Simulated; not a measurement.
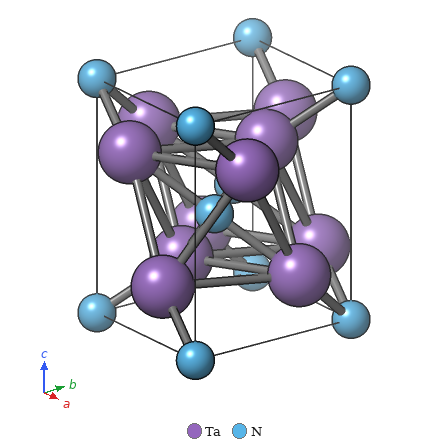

System: Ta₂N, space group P-31m (No. 162). The picture shows the conventional cell.

The given structure:
```yaml
crystal:
  lattice:
    - [5.26410, 0.00000, 0.00000]
    - [-2.63200, 4.55880, 0.00000]
    - [0.00000, 0.00000, 4.91260]
  atoms:
    - { symbol: Ta, position: [0.66680, 0.66680, 0.75280] }
    - { symbol: Ta, position: [0.00000, 0.33320, 0.75280] }
    - { symbol: Ta, position: [0.33320, 0.00000, 0.75280] }
    - { symbol: Ta, position: [0.33320, 0.33320, 0.24720] }
    - { symbol: Ta, position: [0.00000, 0.66680, 0.24720] }
    - { symbol: Ta, position: [0.66680, 0.00000, 0.24720] }
    - { symbol: N, position: [0.66667, 0.33333, 0.50000] }
    - { symbol: N, position: [0.33333, 0.66667, 0.50000] }
    - { symbol: N, position: [0.00000, 0.00000, 0.00000] }
```

Input of one of the runs behind the figure:
```
crystal:
  lattice:
    - [5.2405538941, 0.0, 0.0]
    - [-2.620276947, 4.5384528022, 0.0]
    - [0.0, 0.0, 4.8925384333]
  atoms:
    - { symbol: Ta, position: [0.6667819904, 0.6667819904, 0.7528141821] }
    - { symbol: Ta, position: [0.0, 0.3332180096, 0.7528141821] }
    - { symbol: Ta, position: [0.3332180096, 0.0, 0.7528141821] }
    - { symbol: Ta, position: [0.3332180096, 0.3332180096, 0.2471858179] }
    - { symbol: Ta, position: [0.0, 0.6667819904, 0.2471858179] }
    - { symbol: Ta, position: [0.6667819904, 0.0, 0.2471858179] }
    - { symbol: "N", position: [0.6666666667, 0.3333333333, 0.5] }
    - { symbol: "N", position: [0.3333333333, 0.6666666667, 0.5] }
    - { symbol: "N", position: [0.0, 0.0, 0.0] }
basis:
  ecutwfc: 420
kpoints:
  mp_grid: { grid: [12, 12, 8] }
hamiltonian:
  xc: pbesol
scf:
  occupations: { method: gaussian, width: 0.1 }
output:
  forces: true
  stress: true
  eigenvalues: true
relax:
  adjacent_minimum: "off"
  f_tol: 0.008
  max_steps: 50
  cell: { stress_tol: 0.08, p_target: 4.0 }
```

Launched with:
```bash
dft run input.yaml --threads 2 --pin off --max-ram 5120MiB --backend cpu --events-out ev --progress --plain --runs-dir out
```

How it was computed, with an electronic-structure code: volume, enthalpy and cell of a crystal along a series of hydrostatic pressures at zero temperature, keeping its symmetry; changes are against the given cell; the k mesh follows the cell and the gap; plane waves with PAW datasets, Γ-centred k mesh. Level: PBEsol, no spin polarisation.

wave cutoff 420 eV; occupations Gaussian; k mesh at zero pressure 12×12×8; smearing width at zero pressure 0.1 eV.

The change of b equals the change of a.

Describe the result: the volume change and change of a against applied pressure. The applied pressure takes the values −1, 0, 1, 4, 12, 25 GPa.

The volume change falls from 0.32 % at applied pressure −1 GPa to −6.86 % at 25 GPa. The change of a falls from 0.12 % at applied pressure −1 GPa to −2.43 % at 25 GPa. The solid is metallic at every point.

```tsv
applied pressure (GPa)	volume change (%)	change of a (%)
-1	0.32	0.12
0	0.00	0.00
1	-0.35	-0.13
4	-1.29	-0.45
12	-3.60	-1.25
25	-6.86	-2.43
```

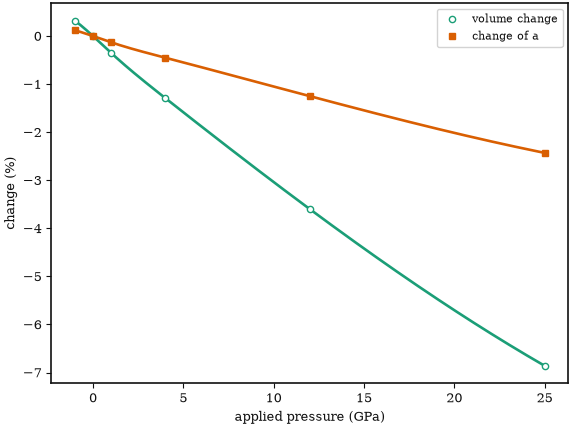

Keep in mind: no spin polarisation, a magnetic state may lie lower; odd electron count without spin.

Timing: 6 timed runs behind this (inputs of 9 atoms) took 95 s to 2.4 min of wall time each (median 1.9 min), on 2 threads of AMD EPYC 7R32 (Zen 2) or Arm Neoverse V2. For example: PBEsol cell relaxation, 2.4 min. The hosts were shared, and the program was a development build.
